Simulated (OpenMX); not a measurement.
# Na: 7 runs along one coordinate

System: Na (P6₃/mmc, 2 atoms in the cell).
Method: Kohn-Sham DFT of a periodic cell, PBE, OpenMX 2013 PBE set, no spin polarisation (OpenMX 3.8.5).

The 7 runs differ only in the geometry, by an even scaling of the cell at fixed fractional positions. The structure derives from an entry of the Crystallography Open Database.

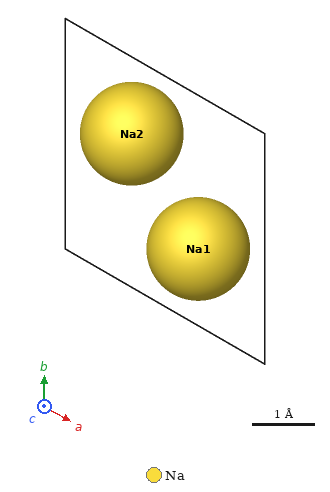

Figure 1. The structure of run 4 (spheres-only view of the cell of the calculation, along the c axis; atoms are numbered from 1 in the order of the input).

## Input of run 4
```
System.CurrrentDirectory             ./
System.Name                          Na
DATA.PATH                            ./DFT_DATA13
level.of.stdout                      1
level.of.fileout                     1
Species.Number                       1
<Definition.of.Atomic.Species
  Na  Na9.0-s3p2d1           Na_PBE13
Definition.of.Atomic.Species>

Atoms.Number                         2
Atoms.SpeciesAndCoordinates.Unit     FRAC
<Atoms.SpeciesAndCoordinates
    1  Na    0.6666666667    0.3333333333    0.7500000000   4.500  4.500
    2  Na    0.3333333333    0.6666666667    0.2500000000   4.500  4.500
Atoms.SpeciesAndCoordinates>

Atoms.UnitVectors.Unit               Ang
<Atoms.UnitVectors
     3.7670000000    0.0000000000    0.0000000000
    -1.8835000000    3.2623176961    0.0000000000
     0.0000000000    0.0000000000    6.1540000000
Atoms.UnitVectors>

scf.XcType                           GGA-PBE
scf.SpinPolarization                 off
scf.ElectronicTemperature            580.226
scf.energycutoff                     500.0
scf.maxIter                          100
scf.EigenvalueSolver                 band
scf.Kgrid                            9 9 5
scf.Mixing.Type                      rmm-diisk
scf.Init.Mixing.Weight               0.05
scf.Min.Mixing.Weight                0.001
scf.Max.Mixing.Weight                0.3
scf.Mixing.History                   25
scf.Mixing.StartPulay                8
scf.criterion                        1.0e-8
scf.stress.tensor                    on
MD.Type                              nomd
```

Command:
```bash
openmx Na.dat -nt 1 > Na.std
```

Run 5 has the same physical settings and fractional positions; its lattice vectors (Å) are:
```
   3.791948    0.000000    0.000000
  -1.895974    3.283923    0.000000
   0.000000    0.000000    6.194756
```

## Results, with one run withheld

| run | volume per atom (Å³) | free energy per atom, from the lowest run given (meV) |
| --- | --- | --- |
| 1 | 35.545 | 2.85 |
| 2 | 36.301 | 0.86 |
| 3 | 37.057 | 0.00 |
| 4 | 37.814 | 0.01 |
| 5 | 38.570 | ? |
| 6 | 39.326 | 2.25 |
| 7 | 40.083 | 4.40 |

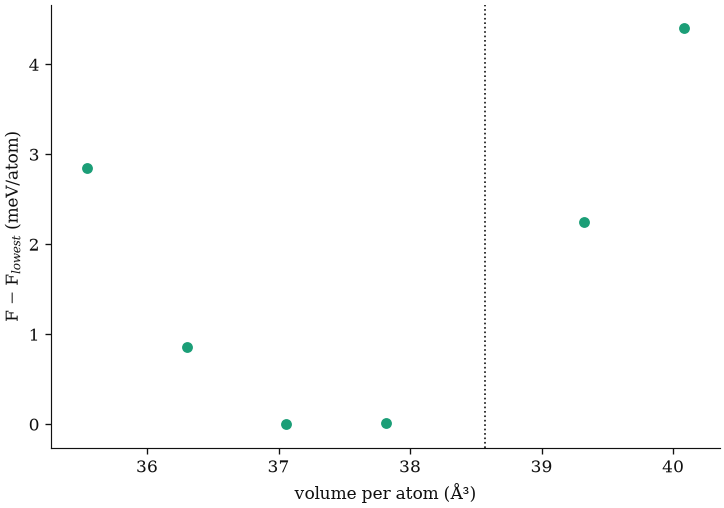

Figure 2. Free energy per atom of the runs given; the dotted line marks run 5.

Fit the runs given and predict run 5.

A cubic polynomial in V^(−2/3) (the Birch–Murnaghan form), fitted to the 6 runs given, misses them by at most 0.03 meV per atom. With x = V^(−2/3) − 0.08905 Å⁻², it reads F = −0.089992 − 185.95 x + 2.9099e+05 x² + 2.5064e+06 x³ (meV per atom). At run 5 it gives 0.78 meV per atom, and the run itself gives 0.80. The fit has its minimum at 37.430 Å³ per atom, where V d²F/dV² gives 8.92 GPa. Cell shape and fractional positions are held, so this is the stiffness under even scaling; the relaxed bulk modulus wasn't computed.

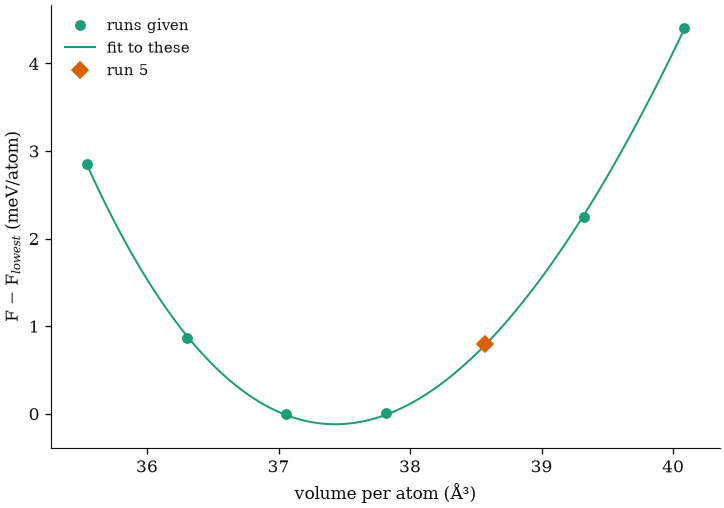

Figure 3. The fit and the withheld run.

## Some lines of the output (run 5)
```
[...]
  Cell_Volume =    520.566292113978 (Bohr^3)
        Total energy (Hartree) at MD = 1
   kloop=0
   kloop=1
   kloop=202
```

Notes: With a small basis of atomic orbitals these values can differ much from converged plane-wave results.

Time and hardware: 7 timed runs behind this (PBE single point; inputs of 2 atoms) took 74 to 93 s of wall time each (median 84 s), on one thread of Arm Neoverse V1. The hosts were shared with other jobs.
